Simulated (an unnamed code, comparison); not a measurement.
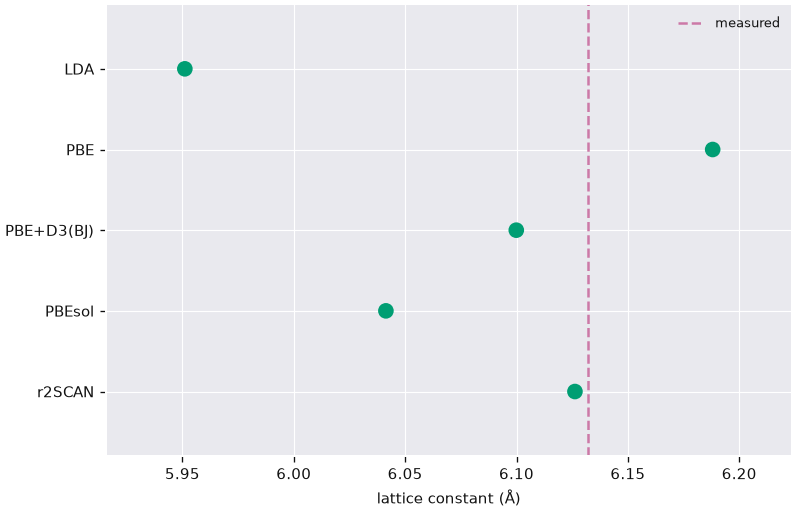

The plot gives the computed lattice constant c (P-3m1, standard setting, hexagonal axes) by several levels of theory beside the measured value for La₂O₃ (P-3m1 lanthanum oxide), space group P-3m1 (No. 164).

Method: density functional and related methods for the ideal system with static nuclei, beside a published experiment (unnamed code).

The measurement: powder XRD; commercial precursor powder.

Settings: LDA: 420 eV, k mesh 9×9×4, own relaxed cell; PBE: 420 eV, k mesh 9×9×4, own relaxed cell; PBE+D3(BJ): 420 eV, k mesh 9×9×4, own relaxed cell; PBEsol: 420 eV, k mesh 9×9×4, own relaxed cell; r2SCAN: 500 eV, k mesh 9×9×4, own relaxed cell.

Question: What is the measured value?

Answer: The measured value is 6.132 Å.

Question: Which level comes nearest, and how far is each from the measurement?

Answer: Nearest: r2SCAN. From nearest to farthest: r2SCAN 6.126 (−0.1 %); PBE+D3(BJ) 6.100 (−0.5 %); PBE 6.188 (+0.9 %); PBEsol 6.041 (−1.5 %); LDA 5.951 (−3.0 %) (values in Å).

Question: Do the levels err to one side?

Answer: The measurement lies within the span of the levels: LDA falls short and PBE overshoots, the usual pattern of over- and underbinding.

Keep in mind: about the measurement: mixed-phase precursor powder, partly converted to La(OH)3; paper miscalls the phase tetragonal; fit not explicitly stated, ICSD card cited; about the measurement and the calculation: same axis of the same P-3m1 phase, measured presumably at room temperature against static nuclei; the paper may quote a reference card rather than its own fit.

Notes kept with the whole set of runs made for this paper; some concern runs or levels that aren't shown here:
- Cells, moduli and phonons were computed without spin-orbit coupling.
- Finished on this crystal but giving none of the quantities compared: PBEsol+SOC.

Wall times with 5 atoms in the input, where recorded: PBEsol single point, 1.8 s; PBE cell relaxation, 5.8 s; PBE+D3(BJ) cell relaxation, 17 s; LDA cell relaxation, 17 s; PBEsol cell relaxation, 21 s; r2SCAN cell relaxation, 24 s. They ran on 2 threads of Intel Xeon 6975P-C (Granite Rapids) or Intel Xeon Platinum 8375C (Ice Lake), where recorded. Launch command: `dft run input.yaml --threads 2 --pin off --max-ram 5120MiB --backend cpu --events-out ev --progress --plain --runs-dir out`. The times give a sense of scale, and aren't a controlled comparison. Some hosts were shared, and the unnamed code was a development build.
